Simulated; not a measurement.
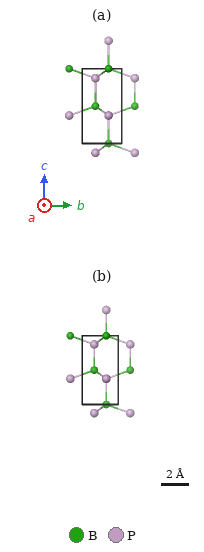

The structure of solid BP (a generated structure, set up in P6_3mc) (coarse preliminary run) before (top) and after (bottom) a relaxation, at one scale.

Style: ball-and-stick. Shown: the cell of the calculation, along the a axis.

Case: In → B on all its sites, cell and atoms relaxed.

Method: DFT PBEsol, scalar-relativistic, plane waves, PAW.

The input:
```yaml
crystal:
  lattice:
    - [3.4913002083, 0.0, 0.0]
    - [-1.7456501041, 3.0235546726, 0.0]
    - [0.0, 0.0, 5.731742756]
  atoms:
    - { symbol: B, position: [0.6666666667, 0.3333333333, 0.5002244459] }
    - { symbol: B, position: [0.3333333333, 0.6666666667, 0.0002244459] }
    - { symbol: P, position: [0.6666666667, 0.3333333333, 0.8747765541] }
    - { symbol: P, position: [0.3333333333, 0.6666666667, 0.3747765541] }
basis:
  ecutwfc: 420
kpoints:
  mp_grid: { grid: [6, 6, 4] }
hamiltonian:
  xc: pbesol
scf:
  occupations: { method: gaussian, width: 0.1 }
output:
  forces: true
  stress: true
  eigenvalues: true
relax:
  adjacent_minimum: "off"
  f_tol: 0.05
  max_steps: 60
  cell: { stress_tol: 0.5 }
```

Command:
```bash
dft run input.yaml --threads 1 --pin off --max-ram 2560MiB --backend cpu --events-out ev --progress --plain --runs-dir out
```

Question: What changed between the two?

Answer: No atom moves by more than 0.005 Å relative to the cell. Cell: a = b 3.491 → 3.182 Å (−8.9 %), c 5.732 → 5.271 Å (−8.0 %). Volume −23.6 %. Near-neighbour distances that change, for instance: B1–P4 2.140 → 1.953 Å, B1–P3 2.147 → 1.973 Å. The space group stays P6_3mc (No. 186). The energy falls by 378 meV per atom in 4 accepted moves (5 points after the start). The largest force component goes from 0.077 to 0.00058 eV/Å. Pressure: −27.02 GPa at the start and −0.07 GPa at the end. The SCF was repeated once at an unchanged geometry on a basis and grid sized afresh for the cell, which shifted the energy by 0.9 meV per atom at most.

Timing: the PBEsol cell relaxation behind this (4 atoms in its input) needed 10 s of wall time on one thread of Intel Xeon Platinum 8259CL (Skylake/Cascade Lake), with a peak memory of 0.38 GiB. The host was shared, and the program was a development build.
